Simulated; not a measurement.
**AlCo₃: density, localisation and related maps**

```xyz
16
Lattice="5.0012 0.0000 0.0000 0.0000 8.7922 0.0000 0.0000 0.0000 4.0428" Properties=species:S:1:pos:R:3 pbc="T T T"
Al    2.5006    1.4654    1.0107
Al    0.0000    5.8615    1.0107
Al    0.0000    2.9307    3.0321
Al    2.5006    7.3268    3.0321
Co    0.0000    1.4525    1.0107
Co    2.5006    5.8486    1.0107
Co    1.2613    3.6699    1.0107
Co    3.7619    8.0660    1.0107
Co    3.7398    3.6699    1.0107
Co    1.2392    8.0660    1.0107
Co    2.5006    2.9436    3.0321
Co    0.0000    7.3397    3.0321
Co    1.2392    0.7262    3.0321
Co    3.7398    5.1223    3.0321
Co    3.7619    0.7262    3.0321
Co    1.2613    5.1223    3.0321
```

Space group Cmcm; a structure from a database of computed crystals, not necessarily the ambient phase; changed on purpose from its base cell (strain +0.0150 x Voigt [0, 1, 0, 0, 0, 0], atoms carried along); computed pressure about −3 GPa in this cell; spin-polarised.

All numbers below come from DFT PBEsol, scalar-relativistic, plane waves, PAW.

The density is the valence pseudo-density of a PAW calculation; it isn't the true density close to the nuclei.

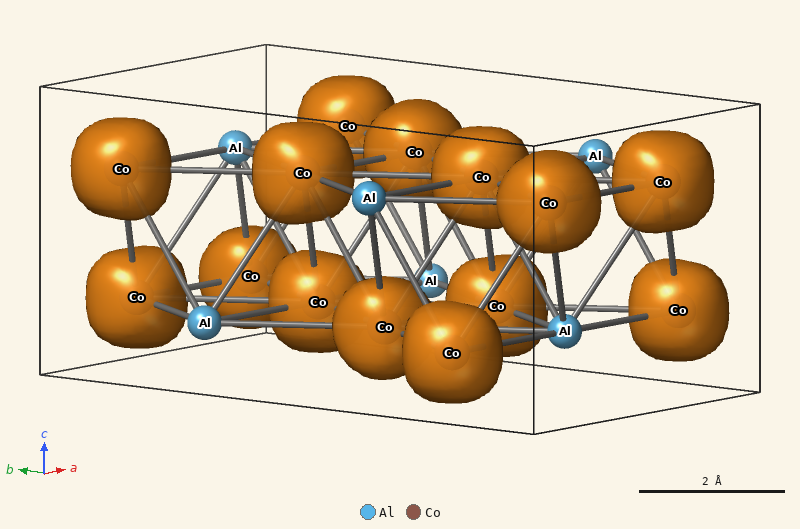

Figure 1. Isosurface of the spin density at +0.15 e/Å³ (orange), seen at an oblique angle. Sticks mark near contacts.

Describe the spin distribution.

Answer. The largest spin moments sit on Co: +1.3 μB (×12) in one cell of 16 atoms, with smaller moments on other sites: Al (up to −0.06 μB): parallel main moments (a ferromagnetic arrangement) in this solution. The cell of the calculation (8 atoms) carries 7.4 μB of net spin moment.

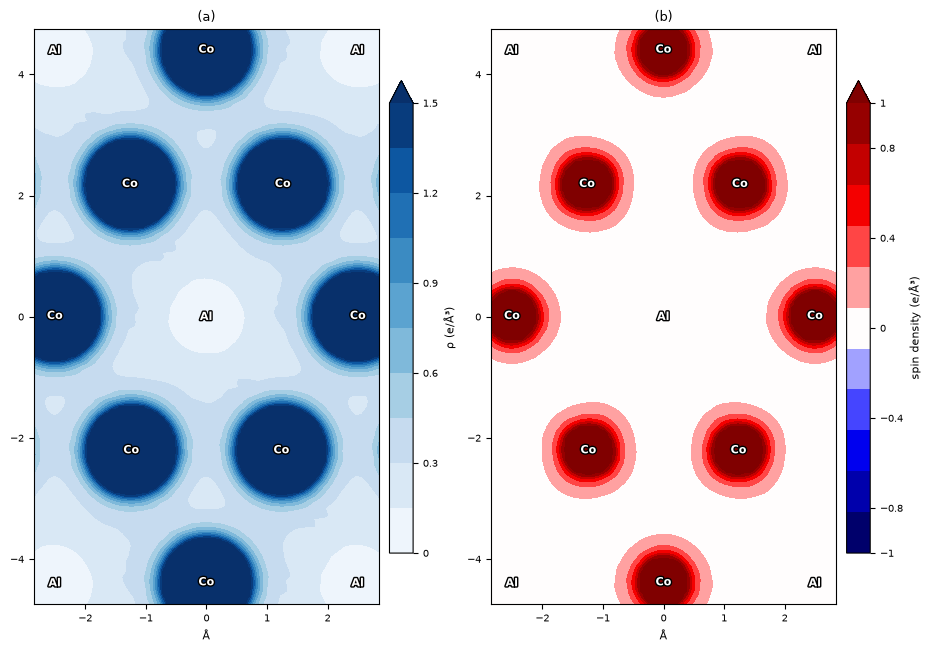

Figure 2. (a) valence pseudo-density; (b) magnetisation density (up minus down) on the (001) plane of the conventional cell.

Describe what can be read from this map.

Answer. The plane passes through Al and Co nuclei.
Co–Co (2.51 Å): ρ is about 0.33 e/Å³ halfway.
Al–Co (2.50 Å): the density is about 0.32 e/Å³ at the midpoint.

Between the atoms the lowest density in this plane is 0.24 e/Å³.

Does the calculation make it a metal, or give it a gap?

Answer. It is gapless in this calculation (a metal or semimetal).

Time and hardware: the PBEsol single point behind this (8 atoms in its input) took 3.2 min of wall time on 2 threads of Arm Neoverse V2, with a peak memory of 2.1 GiB. Launch command: `dft run input.yaml --threads 2 --pin off --max-ram 5120MiB --backend cpu --events-out ev --progress --plain --runs-dir out`. The host was shared, so the time is rough. The program was a development build.
